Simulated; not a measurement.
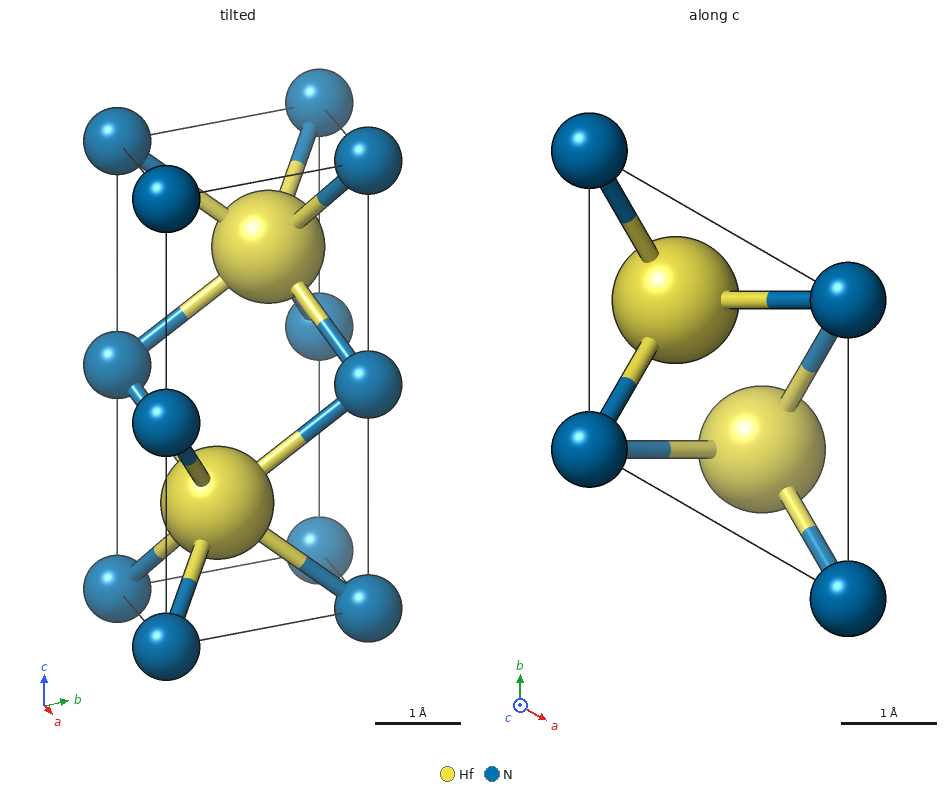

Crystal structure, ball-and-stick style, seen slightly off an axis and along the c axis. Atoms at the boundary of the conventional unit cell (the box) are drawn once for each face, edge or corner they touch.

The solid is HfN. The structure has P6_3/mmc (No. 194) symmetry and a primitive hexagonal lattice. Its structure type: anti-NiAs type. In the cell are 2 Hf, 2 N, which makes 2 formula units. With all contacts inside bonding distance counted, the coordination numbers are Hf 12 and N 6. Some metal-metal contacts may not be counted.

Origin of the cell: a structure listed in the Materials Project. Earlier steps of the study, as a rule a relaxation of our own, may have changed the cell and positions, so they can lie some per cent off the listed ones. A calculation with the program used it as input.

Time and hardware: the r2SCAN single point behind this (8 atoms in its input) took 99 s on 2 threads of Intel Xeon Platinum 8375C (Ice Lake), with a peak memory of 1.9 GiB. The host was shared, so the time is rough. The program was a development build.
